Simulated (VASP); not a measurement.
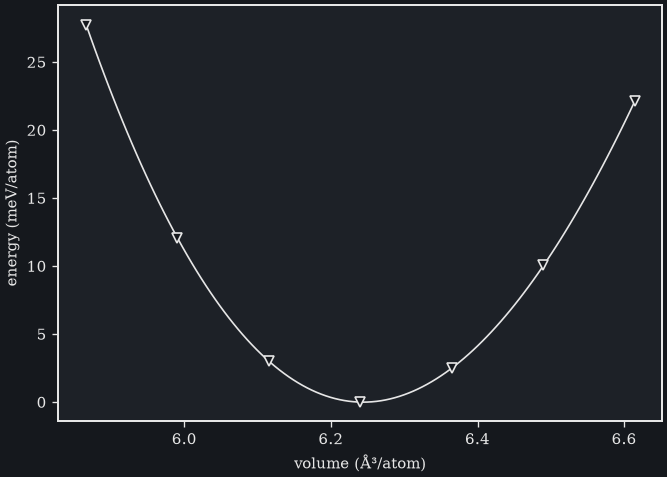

The figure shows the energy against volume for BN, space group P4_2/mnm (No. 136).

Structure:
```
CELL_PARAMETERS angstrom
4.42422 0.00000 0.00000
0.00000 4.42422 0.00000
0.00000 0.00000 2.55036
ATOMIC_POSITIONS crystal
N 0.18740 0.18740 0.50000
N 0.68740 0.31260 0.00000
N 0.31260 0.68740 0.00000
N 0.81260 0.81260 0.50000
B 0.82572 0.17428 0.50000
B 0.67428 0.67428 0.00000
B 0.32572 0.32572 0.00000
B 0.17428 0.82572 0.50000
```

How it was computed, with VASP 6.6.1: plane-wave DFT, no spin polarisation; energies at scaled volumes of the given cell, shape and fractions fixed, counted from the fit's minimum, third-order Birch-Murnaghan fit. Level: PBE.

- k mesh: 6×6×10
- occupations: Fermi–Dirac
- smearing width: 0.05 eV
- potentials: VASP PAW PBE potentials, recommended
- wave cutoff: 520 eV

Q: What equilibrium volume and bulk modulus follow from the curve?

A: A third-order Birch–Murnaghan fit gives V0 = 6.24 Å³/atom, B0 = 353 GPa and B′ = 3.7.

Keep in mind: the atomic fractions, and in a volume scan the shape, are frozen while scaling, which makes layered, chain and framework solids too stiff.

Wall times with 8 atoms in the input: PBE equation of state (7 runs), 36 s to 5 min each; PBE single point, 46 s. They ran on one MPI rank of AMD EPYC 9R45 (Zen 5). Launch command: `mpirun -np 1 vasp_std > vasp.out`. The times give a sense of scale, and aren't a controlled comparison. The hosts were shared, so the times are rough.
